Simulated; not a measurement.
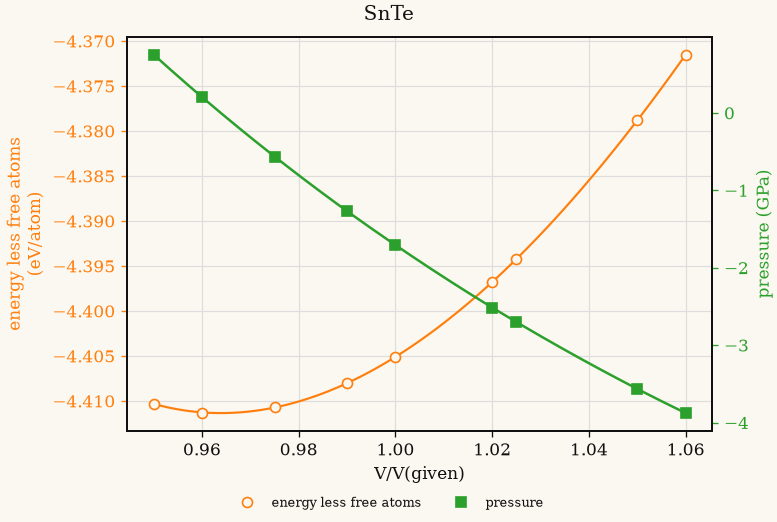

Plotted: energy less free atoms and pressure against V/V(given) for SnTe, space group Fm-3m (No. 225).

Structure:
```cif
data_structure
_symmetry_space_group_name_H-M 'P 1'
_symmetry_Int_Tables_number 1
_cell_length_a 4.4640
_cell_length_b 4.4640
_cell_length_c 4.4640
_cell_angle_alpha 60.000
_cell_angle_beta 60.000
_cell_angle_gamma 60.000
_cell_volume 62.90
loop_
_atom_site_label
_atom_site_type_symbol
_atom_site_fract_x
_atom_site_fract_y
_atom_site_fract_z
_atom_site_occupancy
Sn1 Sn 0.00000 0.00000 0.00000 1
Te1 Te 0.50000 0.50000 0.50000 1
```

Computed with an electronic-structure code: periodic Kohn-Sham DFT of a crystal at fixed atoms, scaled to the stated factor times the given cell; pressure positive in compression, energy less spherical unpolarised free atoms. Level: LDA.

method all-electron LAPW; relativity scalar; k mesh 11×11×11; occupations Fermi–Dirac; smearing width 0.08 eV; basis error target 0.25 (meV/atom); nucleus Gaussian.

V(given) is 31.45 Å³/atom.

Give the fitted equation-of-state parameters.

A third-order Birch–Murnaghan fit gives V0 = 30.32 Å³/atom, B0 = 50.4 GPa and B′ = 4.5.

What does the pressure do across the range?

It falls from 0.754 GPa at V/V(given) 0.950 to −3.877 GPa at 1.060, and changes sign near 0.964.

Limits of the calculation: no spin-orbit coupling on heavy atoms; small gap, it may come from the mesh.

Timing: 9 timed runs behind this (inputs of 2 atoms) needed 15 to 40 s of wall time each (median 17 s), on one thread of Arm Neoverse V2 or Intel Xeon Platinum 8488C (Sapphire Rapids). Launch command: `dft run input.yaml --threads 1 --pin off --max-ram 3072MiB --backend cpu --events-out ev --progress --plain --runs-dir out`. The hosts were shared, and the program was a development build.
